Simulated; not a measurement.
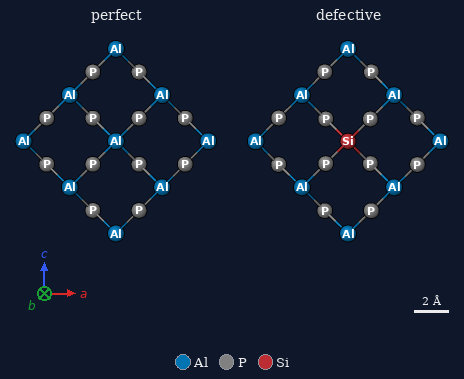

Left: perfect AlP. Right: the same region with one point defect, after relaxing the atoms in a supercell of 32 sites. Style: ball-and-stick. Shown: the atoms within 6.0 Å of one point, in a slice 3.4 Å thick across the line of sight, along the b axis.

The calculation used DFT PBE, scalar-relativistic, plane waves, PAW. (plane-wave cutoff 420 eV; k-point mesh 2 × 2 × 2; occupations gaussian; smearing width 0.01 eV; mesh shifted by (0.5, 0.5, 0.5); no spin polarisation) The cell is small and the k-mesh coarse, so the numbers are rough. A uniform background neutralises the charged cell. The axes drawn are those of the host's conventional cell.

### What kind of defect was made?

An aluminium atom is replaced by silicon.

The charge state of the cell is +1.

### What does the relaxation do around it?

In the host the Al atom has 4 P at 2.38 Å; the Si atom ends with 4 P at 2.30 Å. Of the host's atoms, a phosphorus atom moves furthest from its site, by 0.08 Å.

Wall time of the runs with 32 atoms in the input, where recorded: PBE single point, 3.9 s on 4 threads of Arm Neoverse V1; PBE relaxation, 15 s on 4 threads of AMD EPYC 9R45 (Zen 5). Each time covers all that its run computed. The machines were shared, so the times are rough. The program was a development build.
